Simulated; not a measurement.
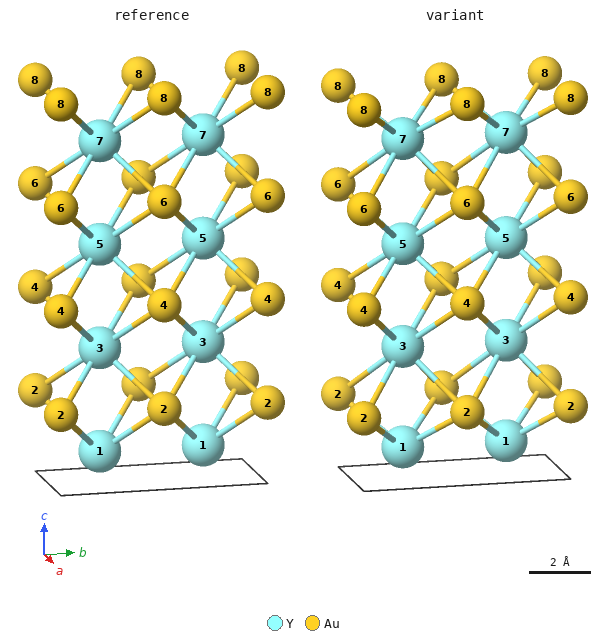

Left: a (1 0 0) slab of YAu as cut from the relaxed bulk. Right: the same structure after one change, at the same scale. The picture is a ball-and-stick view of the 1 × 2 repeat of the cell, outlined in the plane, without the vacuum, seen slightly off an axis.

Level of theory: DFT PBEsol, scalar-relativistic, plane waves, PAW. (plane-wave cutoff 420 eV; occupations gaussian; smearing width 0.1 eV; no spin polarisation) The k-mesh is chosen for each cell (10×10×10, 10×10×1).

The atoms of the slab are relaxed at the bulk's in-plane cell.

And its effect?

The surface energy (mean of the two faces) falls from 1.61 to 1.47 J/m². The top spacing, between the Au and Y planes, goes from 1.77 to 1.50 Å (−15.4 %), the bottom one (Y to Au) from 1.77 to 1.51 Å (−15.1 %). The lattice vectors keep their values. The atom that moves furthest relative to the layer's centre is Au8 (0.20 Å along the normal (−c)). Largest moves by element: Au 0.20 Å, Y 0.15 Å. Some distances before and after: Au–Y 3.074 → 2.925 to 3.174 Å.

Wall-clock times, where recorded: PBEsol single point (2 runs, 2 to 8 atoms), 2.3 to 48 s each; PBEsol relaxation (8 atoms), 5.4 min. They ran on one thread (processor not recorded). The times give a sense of scale, and aren't a controlled comparison. The program was a development build.
